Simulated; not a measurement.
PtSe2: several calculations on one system

### A change

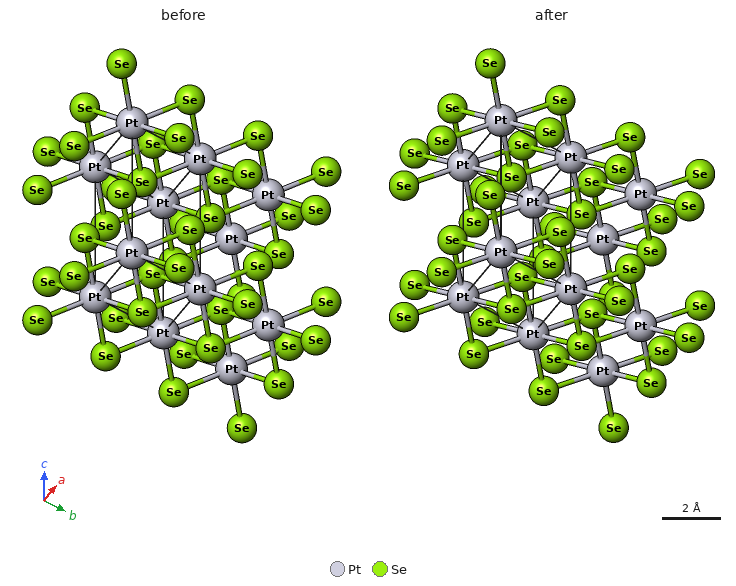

Left: a symmetric starting cell of PtSe2. Right: the same structure after one change, at the same scale. A ball-and-stick model of the cell of the calculation, repeated 1 × 2 × 1 with one cell outlined, seen from a free direction.

Method: DFT PBEsol, scalar-relativistic, plane waves, PAW. Set-up: plane-wave cutoff 420 eV; k-point mesh 15 × 15 × 8; occupations gaussian; smearing width 0.1 eV; no spin polarisation.

Question: What was changed?

Answer: The cell is strained by +1.0 % along c and +2.5 % across it (volume +6.2 %) and the Se atoms are displaced by 0.12 Å relative to the cell. No relaxation follows. The starting cell wasn't computed here and needn't be at equilibrium, so the pressure needn't be due to the change alone.

Question: What does the change do?

Answer: The pressure is 1.8 GPa (not all of it need come from the change, since the unchanged cell can be under pressure at this level too). The principal stresses (compression positive) are 4.0 GPa along c and 0.7 GPa across it. The largest forces, 0.98 eV/Å, act on 2 Se atoms of the calculation's cell. The forces point straight back along the displacements (cosine −1.00). Near-neighbour distances before and after: Pt–Se 2.495 → 2.488 Å. The space group stays P-3m1 (No. 164).

### A change

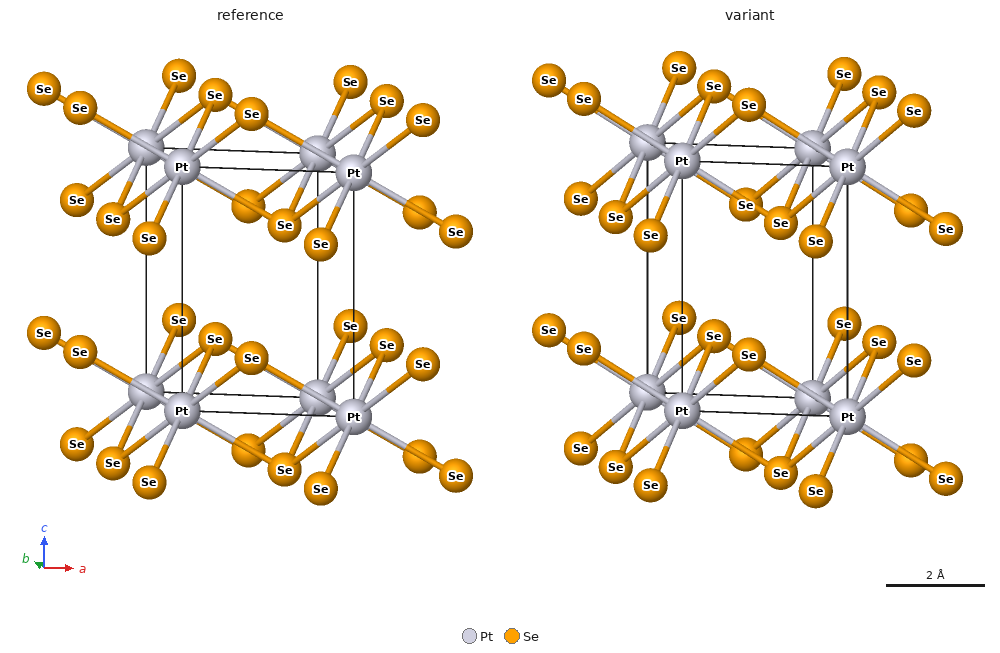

Left: a symmetric starting cell of PtSe$_{2}$. Right: the same structure after one change, at the same scale. Style: ball-and-stick. Shown: the cell of the calculation, slightly off an axis.

Theory: DFT PBEsol, scalar-relativistic, plane waves, PAW. Settings: plane-wave cutoff 420 eV; k-point mesh 15 × 15 × 8; occupations gaussian; smearing width 0.1 eV; no spin polarisation.

What distinguishes the right structure from the left one?

Answer. The cell is strained by +2.3 % along c and −3.7 % across it (volume −5.1 %) and the Se atoms are displaced by 0.04 Å relative to the cell. No relaxation follows. The starting cell wasn't computed here and needn't be at equilibrium, so the pressure needn't be due to the change alone.

And its effect?

Answer. The pressure is 9.4 GPa (not all of it need come from the change, since the unchanged cell can be under pressure at this level too). The principal stresses (compression positive) are 3.9 GPa along c and 12.2 GPa across it. The largest forces, 0.41 eV/Å, act on 2 Se atoms of the calculation's cell. The forces point along the displacements, not back (cosine 1.00). Near-neighbour distances before and after: Pt–Se 2.495 → 2.463 Å. The space group stays P-3m1 (No. 164).

### Distortion

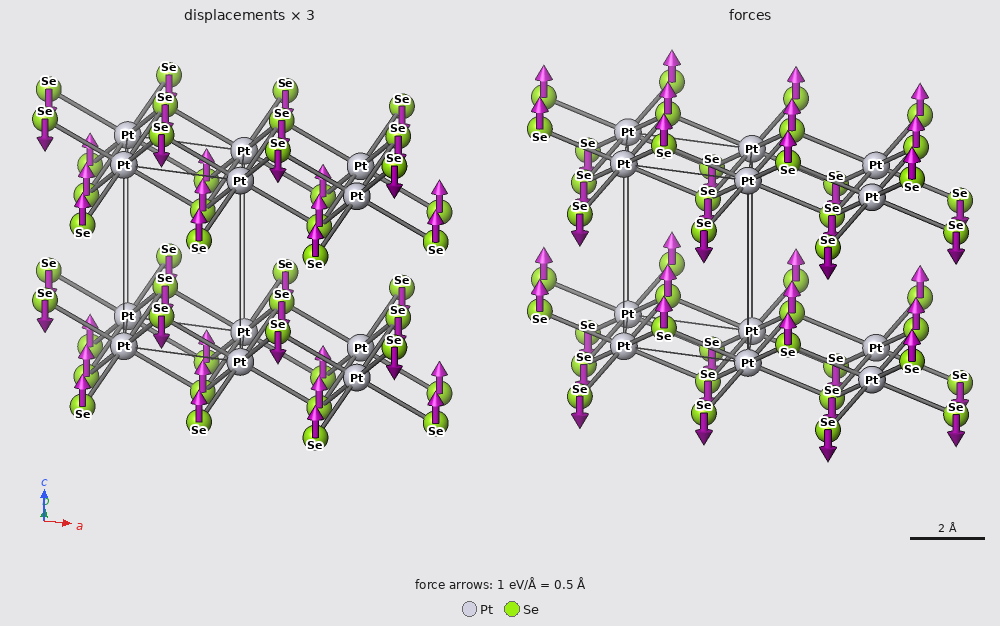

Left: a symmetric starting cell of PtSe$_{2}$, with purple arrows for the displacements applied to it (without the part that the change of the cell carries along). Right: the displaced structure with the computed forces. Besides, the cell is strained by +0.5 % along c and +6.5 % across it (volume +14.1 %). Style: ball-and-stick. Shown: the cell of the calculation, repeated 2 × 1 × 1 with one cell outlined, from a free direction.

Computed with DFT PBEsol, scalar-relativistic, plane waves, PAW. (plane-wave cutoff 420 eV; k-point mesh 15 × 15 × 8; occupations gaussian; smearing width 0.1 eV; no spin polarisation)

> Describe the distortion and the response.

The Se atoms are displaced by 0.31 Å relative to the cell. No relaxation follows. The starting cell wasn't computed here and needn't be at equilibrium, so the pressure needn't be due to the change alone. The pressure is 2.8 GPa (not all of it need come from the change, since the unchanged cell can be under pressure at this level too). The principal stresses (compression positive) are 6.5 GPa along c and 1.0 GPa across it. The largest forces, 1.8 eV/Å, act on 2 Se atoms of the calculation's cell. The forces point straight back along the displacements (cosine −1.00). Among the bonded contacts that change: Pt–Se 2.495 → 2.485 Å. The space group stays P-3m1 (No. 164).

Run times: 3 timed runs behind this (PBEsol single point; inputs of 3 atoms) needed 20 to 26 s of wall time each, on one thread (processor not recorded). The program was a development build.
